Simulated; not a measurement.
**TiCo3: density, localisation and related maps**

The calculation's input:

```
crystal:
  lattice:
    - [5.0389678942, 0.0, 0.0]
    - [-2.5194839471, 4.3638742052, 0.0]
    - [0.0, 0.0, 4.23854778]
  atoms:
    - { symbol: Ti, position: [0.33333333, 0.66666667, 0.25], spin: -0.34 }
    - { symbol: Ti, position: [0.66666667, 0.33333333, 0.75], spin: -0.34 }
    - { symbol: Co, position: [0.83837288, 0.16162711, 0.25], spin: 1.23 }
    - { symbol: Co, position: [0.83837288, 0.67674577, 0.25], spin: 1.23 }
    - { symbol: Co, position: [0.32325423, 0.16162711, 0.25], spin: 1.23 }
    - { symbol: Co, position: [0.16162711, 0.83837288, 0.75], spin: 1.23 }
    - { symbol: Co, position: [0.16162711, 0.32325423, 0.75], spin: 1.23 }
    - { symbol: Co, position: [0.67674577, 0.83837288, 0.75], spin: 1.23 }
basis:
  ecutwfc: 420
kpoints:
  mp_grid: { grid: [12, 12, 8] }
hamiltonian:
  xc: pbesol
scf:
  occupations: { method: gaussian, width: 0.1 }
output:
  forces: true
  stress: true
  eigenvalues: true
  populations: true
  write_density: true
  write_potential: true
  elf: true
  volumetric_format: npy
magnetization:
  spin_polarized: true
relax:
  adjacent_minimum: "off"
  f_tol: 0.005
  max_steps: 80
  cell: { stress_tol: 0.05 }
```

Command:

```sh
dft run input.yaml --threads 2 --pin off --max-ram 5120MiB --backend cpu --events-out ev --progress --plain --runs-dir out
```

Below, planes, directions and counts refer to the conventional cell (a = 5.04 Å, b = 5.04 Å, c = 4.08 Å, α = 90.00°, β = 90.00°, γ = 120.00°).

The fields are those of the run's last geometry, not of the input's.

Space group P6₃/mmc; a cell that goes back to a database of computed crystals (as listed there, or changed since), not necessarily the ambient phase; spin-polarised.

Method: DFT PBEsol, scalar-relativistic, plane waves, PAW.

In a PAW calculation such maps are meaningful between the atoms, not at the nuclei.

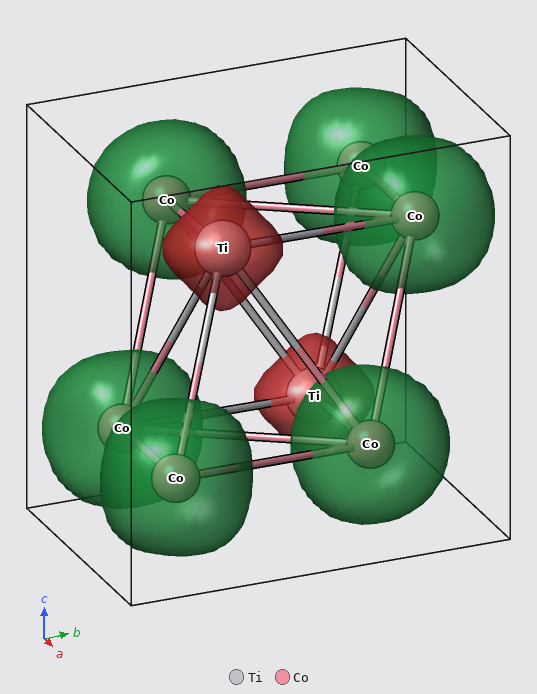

Figure 1. Isosurfaces of the spin density (up minus down) at +0.08 (green) and −0.08 e/Å³ (red), seen slightly off an axis. Sticks mark near contacts.

Where is the spin, and how is it ordered?

Answer. The largest spin moments sit on Co: +1.0 μB (×6) in one cell of 8 atoms, with smaller moments on other sites: Ti (up to −0.24 μB): parallel moments on the main sites in this solution. The cell of the calculation (8 atoms) carries 5.5 μB of net spin moment.

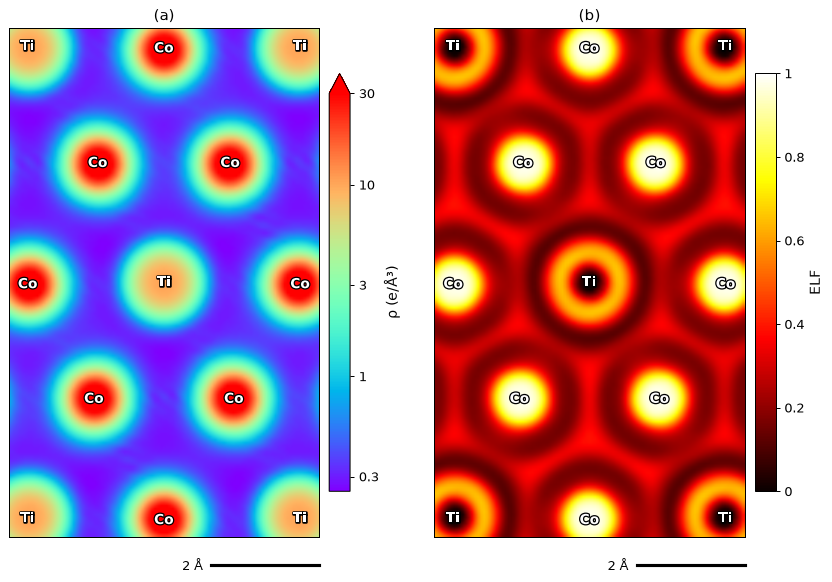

Figure 2. (a) valence pseudo-density; (b) electron localisation function on the (001) plane of the conventional cell.

What does the map show?

Answer. The plane passes through Ti and Co nuclei. Co–Co (2.45 Å): ρ is about 0.38 e/Å³ halfway; the ELF is about 0.30 at the midpoint (no shared electron pair shows on this line). Ti–Co (2.52 Å): ρ at the midpoint is about 0.33 e/Å³; the ELF is about 0.25 at the midpoint: no shared electron pair shows on this line. Co–Co (2.59 Å): ρ is about 0.36 e/Å³ halfway; the ELF is about 0.35 at the midpoint. Between the atoms the lowest density in this plane is 0.25 e/Å³. The features right at Ti and Co lie inside the PAW spheres, where the map follows smoothed inner orbitals and isn't to be read closely.

Does the calculation make it a metal, or give it a gap?

Answer. It is gapless in this calculation (a metal or semimetal).

Cost: a run of the PBEsol cell relaxation behind this (8 atoms in its input) took 4.8 min on 2 threads of Intel Xeon 6975P-C (Granite Rapids), with a peak memory of 1.3 GiB. The host was shared with other jobs. The program was a development build.
